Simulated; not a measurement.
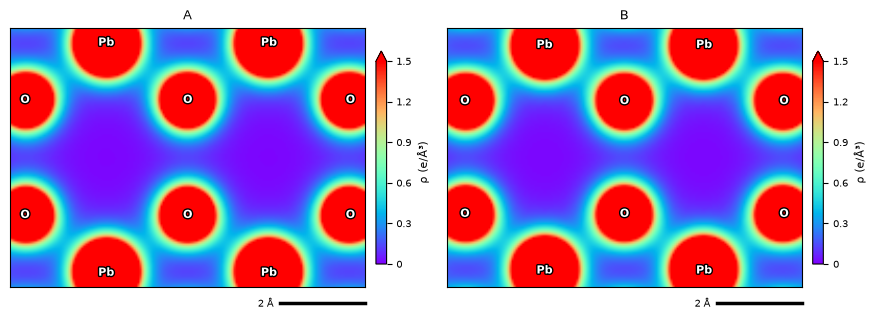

PbO$_{2}$. The valence electron density of two cells that differ in size, on the (101̄) plane of each (indices in the axes of the calculation cell), at one length scale and on one colour scale; one has 12.5 and the other 13.3 Å³ an atom.

Space group Fm-3m.

Method: DFT r2SCAN, scalar-relativistic, plane waves, PAW.

The larger cell:

```cif
data_structure
_symmetry_space_group_name_H-M 'P 1'
_symmetry_Int_Tables_number 1
_cell_length_a 3.8340
_cell_length_b 3.8340
_cell_length_c 3.8340
_cell_angle_alpha 60.000
_cell_angle_beta 60.000
_cell_angle_gamma 60.000
_cell_volume 39.85
loop_
_atom_site_label
_atom_site_type_symbol
_atom_site_fract_x
_atom_site_fract_y
_atom_site_fract_z
_atom_site_occupancy
Pb1 Pb 0.00000 0.00000 0.00000 1
O1 O 0.25000 0.25000 0.25000 1
O2 O 0.75000 0.75000 0.75000 1
```

The smaller cell: a = 3.760 Å, b = 3.760 Å, c = 3.760 Å, α = 60.00°, β = 60.00°, γ = 60.00°.

**Which panel shows the smaller cell, and what does the compression change?**

Panel B is the smaller cell, by 6 % in volume. From the larger cell to the smaller, the shortest Pb–O contact goes from 2.35 to 2.30 Å, and the density at its midpoint from 0.43 to 0.47 e/Å³; the pressure goes from −8 to 0.0 GPa.

Of two timed runs behind this (r2SCAN single point; inputs of 3 atoms), the shorter needed 11 s of wall time and the longer 41 s, on one thread of Arm Neoverse V2. Launch command: `dft run input.yaml --threads 1 --pin off --max-ram 2560MiB --backend cpu --events-out ev --progress --plain --runs-dir out`. The hosts were shared, so the times are rough. The program was a development build.
